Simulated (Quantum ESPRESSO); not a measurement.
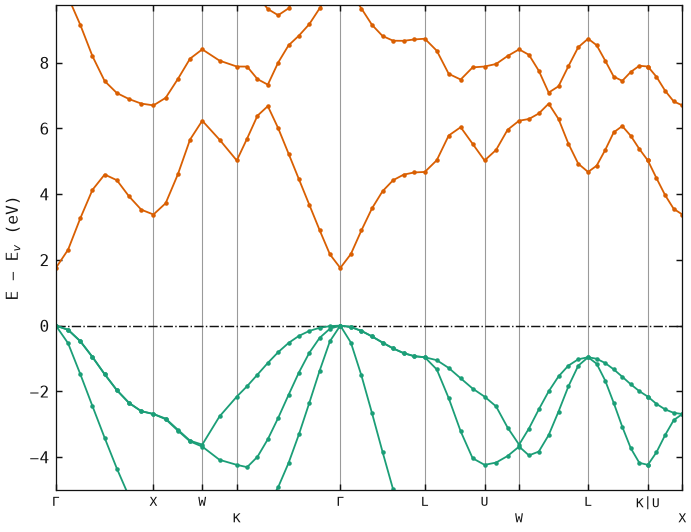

Band structure. Energies are counted from the top of the valence band. The path has few k points, so lines between them are rough.

### What lattice type does the k path imply?

A face-centred cubic lattice: the path Γ–X–W–K–Γ–L–U–W–L–K|U–X runs through the special points of its Brillouin zone.

System: zincblende GaN, space group F-43m, 2 atoms in the primitive cell; cubic a = 4.507 Å.

Quantum ESPRESSO; PBE, PseudoDojo 0.4 SR PBE stringent, no spin polarisation, no spin-orbit coupling, 10×10×10 k mesh, 1551 eV cutoff, Fermi-Dirac smearing of 0.05 eV.

### Metal, semiconductor or insulator, and what is the gap?

The bands leave a gap. The gap along this path is 1.75 eV and direct: both edges lie at Γ.

### What are the direct gaps at U, L and K?

The direct gaps are 7.19 eV at U, 5.64 eV at L and 7.19 eV at K.

LDA, GGA and most meta-GGA functionals understate gaps. The cell is at 5 GPa in this functional. The usual form of GaN is wurtzite.

The PBE band structure behind this (2 atoms in its input) took 1.9 min of wall time on one thread of Arm Neoverse V1. The host was shared with other jobs. Quantum ESPRESSO was version 7.5.
